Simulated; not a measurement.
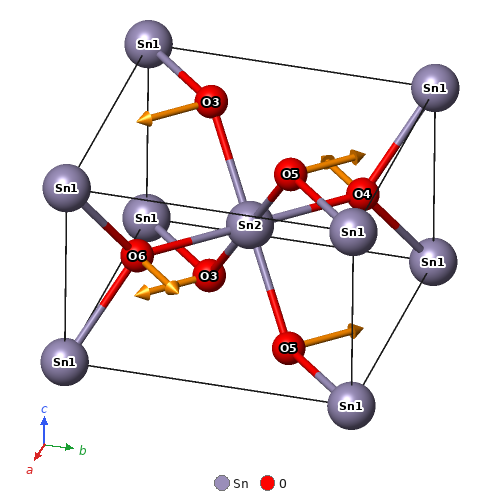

The system is SnO2 (P4_2/mnm, No. 136; 6 atoms in the cell); the picture shows the reference structure; orange arrows give the pattern of the mode. The energy is mapped over a normal mode and a strain (zone-centre modes of the 6-atom cell of this scan) (x along [1 0 0], y along [0 1 0], z along [0 0 1] of the conventional cell). Coordinates scanned: (1) amplitude of mode 4 (103 cm⁻¹), largest displacement in the unstrained cell; (2) equal normal strain along x, y and z. Nothing is relaxed (the pattern is fixed in fractional coordinates). Grid: 9 × 7 points; 35 points were computed and 28 follow by symmetry. Points are written as (first, second). Energies: eV per cell, counted from the lowest grid point. Level of theory: DFT LDA, scalar-relativistic, plane waves, PAW. Settings: cutoff 520 eV, k-mesh 6×6×8 in the order of the run's cell vectors, gaussian smearing 0.05 eV, no spin polarisation.

Its coordinates:

```xyz
6
Lattice="4.7207 0.0000 0.0000 0.0000 4.7207 0.0000 0.0000 0.0000 3.1888" Properties=species:S:1:pos:R:3 pbc="T T T"
Sn    0.0000    0.0000    0.0000
Sn    2.3604    2.3604    1.5944
O     1.4450    1.4450    0.0000
O     0.9153    3.8054    1.5944
O     3.2757    3.2757    0.0000
O     3.8054    0.9153    1.5944
```

The input of one point:

```yaml
crystal:
  lattice:
    - [4.7207174017, 0.0, 0.0]
    - [0.0, 4.7207174017, 0.0]
    - [0.0, 0.0, 3.1887553105]
  atoms:
    - { symbol: Sn, position: [0.0, 0.0, 0.0] }
    - { symbol: Sn, position: [0.5, 0.5, 0.5] }
    - { symbol: O, position: [0.3061065496, 0.3061065496, 0.0] }
    - { symbol: O, position: [0.1938934504, 0.8061065496, 0.5] }
    - { symbol: O, position: [0.6938934504, 0.6938934504, 0.0] }
    - { symbol: O, position: [0.8061065496, 0.1938934504, 0.5] }
basis:
  ecutwfc: 520.0
kpoints:
  mp_grid: { grid: [6, 6, 8] }
hamiltonian:
  xc: lda
  pseudopotentials: { kind: paw, paw: { folder: soft_1 } }
scf:
  occupations: { method: gaussian, width: 0.05 }
output:
  forces: true
  stress: true
  eigenvalues: true
  write_density: true
  write_potential: true
  elf: true
  volumetric_format: npy
```

Range: amplitude of mode 4 (103 cm⁻¹), largest displacement in the unstrained cell from −0.598 to 0.598 Å; equal normal strain along x, y and z from −2.50 to 2.50 %.

> Predict the map.

The lowest grid point is at (0.000 Å, 0.00 %). It is the only kind of minimum in the scanned range. The highest grid point, (−0.598 Å, 2.50 %), lies 2.06 eV above the lowest.

```
second ↓, first →  −0.598  −0.449  −0.299  −0.149  0.000  0.149  0.299  0.449  0.598
             2.50    2.06    1.06    0.54    0.31   0.25   0.31   0.54   1.06   2.06
             1.67    1.85    0.87    0.38    0.17   0.11   0.17   0.38   0.87   1.85
             0.83    1.68    0.71    0.25    0.07   0.03   0.07   0.25   0.71   1.68
             0.00    1.55    0.60    0.18    0.03   0.00   0.03   0.18   0.60   1.55
            −0.83    1.46    0.54    0.16    0.05   0.03   0.05   0.16   0.54   1.46
            −1.67    1.43    0.53    0.21    0.13   0.13   0.13   0.21   0.53   1.43
            −2.50    1.45    0.59    0.32    0.28   0.30   0.28   0.32   0.59   1.45
```

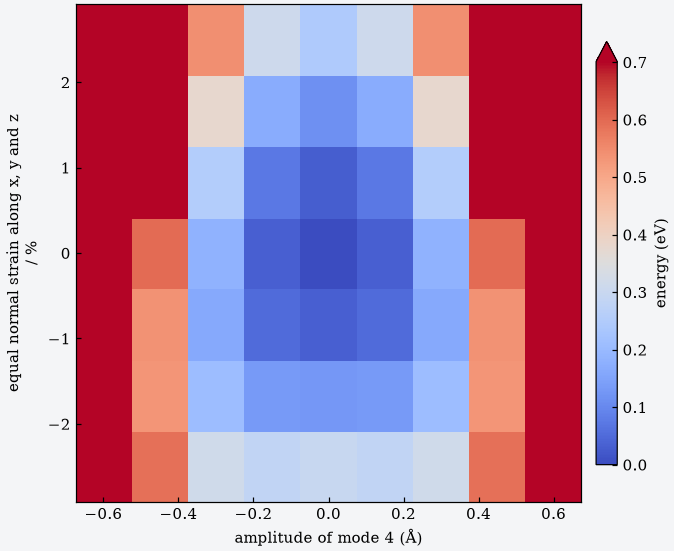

Drawn: one coloured cell a grid point, one colour for all values above the top of the scale.

The whole map (35 points run) took 7.3 min on 2 threads of Arm Neoverse N1 (shared host).
